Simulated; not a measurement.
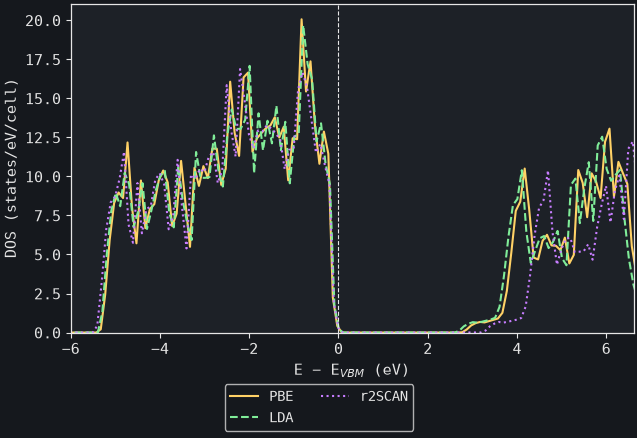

Total densities of states of SiBi₂O₅, space group Cmc2_1 (No. 36), 16 atoms in the cell, by three methods on the same cell. Each is counted from its own valence-band top.

> What changes from one method to the other?

PBE gives a gap of 2.75 eV, LDA gives a gap of 2.62 eV and r2SCAN gives a gap of 3.19 eV.

Settings. PBE: DFT PBE, scalar-relativistic, plane waves, PAW, no spin polarisation, 6×6×4 k mesh, 420 eV cutoff, Gaussian smearing of 0.02 eV. LDA: DFT LDA, scalar-relativistic, plane waves, PAW, no spin polarisation, 6×6×4 k mesh, 420 eV cutoff, Gaussian smearing of 0.02 eV. r2SCAN: DFT r2SCAN, scalar-relativistic, plane waves, PAW, no spin polarisation, 6×6×4 k mesh, 500 eV cutoff, Gaussian smearing of 0.02 eV.

Spin-orbit coupling is left out, which matters for Bi.

Wall-clock times with 16 atoms in the input: PBE single point, 3.8 min; LDA single point, 3.9 min; r2SCAN single point, 5.5 min. They ran on 4 threads of Arm Neoverse V1. This isn't a like-for-like benchmark. The hosts were shared, so the times are rough. The program was a development build.
